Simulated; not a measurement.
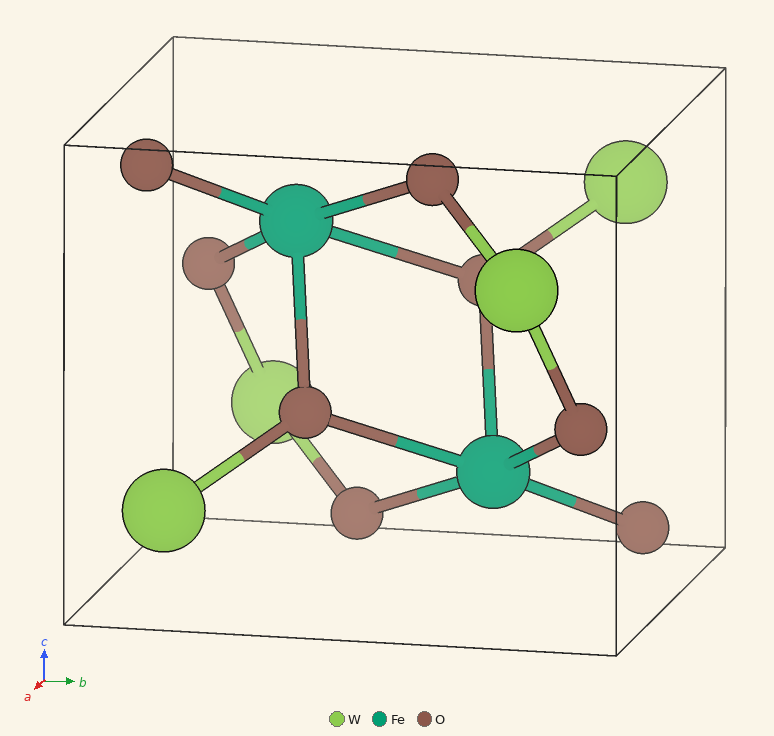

An orthographic ball-and-stick view of the structure, slightly off an axis. Lines trace the edges of the simulation cell.

```cif
data_structure
_symmetry_space_group_name_H-M 'P 1'
_symmetry_Int_Tables_number 1
_cell_length_a 4.7031
_cell_length_b 5.6635
_cell_length_c 4.9209
_cell_angle_alpha 90.000
_cell_angle_beta 90.170
_cell_angle_gamma 90.000
_cell_volume 131.07
loop_
_atom_site_label
_atom_site_type_symbol
_atom_site_fract_x
_atom_site_fract_y
_atom_site_fract_z
_atom_site_occupancy
W1 W 0.00000 0.18080 0.25000 1
W2 W 0.00000 0.81920 0.75000 1
Fe1 Fe 0.50000 0.32150 0.75000 1
Fe2 Fe 0.50000 0.67850 0.25000 1
O1 O 0.21580 0.10680 0.58330 1
O2 O 0.78420 0.10680 0.91670 1
O3 O 0.78420 0.89320 0.41670 1
O4 O 0.21580 0.89320 0.08330 1
O5 O 0.26230 0.38500 0.09120 1
O6 O 0.73770 0.38500 0.40880 1
O7 O 0.73770 0.61500 0.90880 1
O8 O 0.26230 0.61500 0.59120 1
```

Results below were computed with DFT, PAW plane waves, PBE+U; the settings were wavefunction cutoff 420 eV, k-points on a 4×3×4 grid, Fermi-Dirac smearing of 0.1 eV, U_eff = 1.64 eV on Fe d, U_eff = 0.65 eV on W d, collinear spins.

Question: What moments result, and how are they ordered?

Answer: In the lowest state found: antiferromagnetic (within this cell). Site moments: 1 Fe +3.2 μB and 1 Fe −3.2 μB. The net spin moment of the whole cell is 0.0 μB.

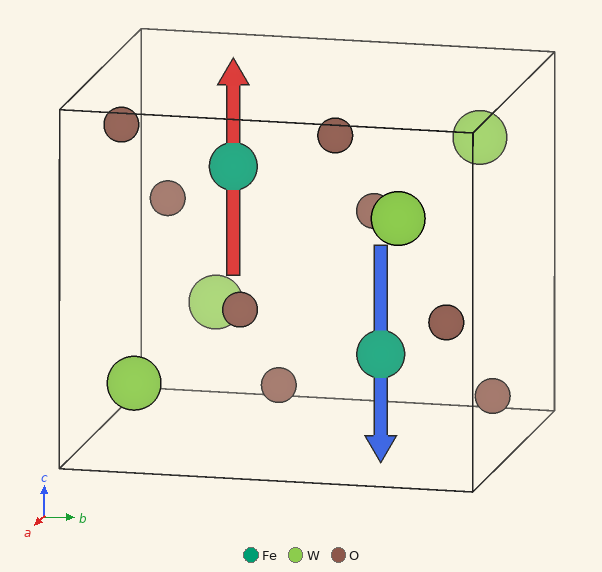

Arrows are the site magnetic moments above 0.25 μB (those induced on non-metal atoms are left out); longer means larger, and red and blue are up and down (without spin-orbit coupling the axis itself is arbitrary).

The model is a structure as deposited in the Crystallography Open Database, scaled to 97.1 % of the listed volume; its atoms and cell weren't optimised. It went into a calculation with the program.

At this level of theory the cell isn't at rest (force components up to 1.5 eV/Å), so its distances can differ from those at equilibrium, the more so the softer the solid, and its magnetic state may change on relaxation.

The run behind this (12 atoms in its input) took 98 s of wall time on 2 threads (processor not recorded). The program was a development build.
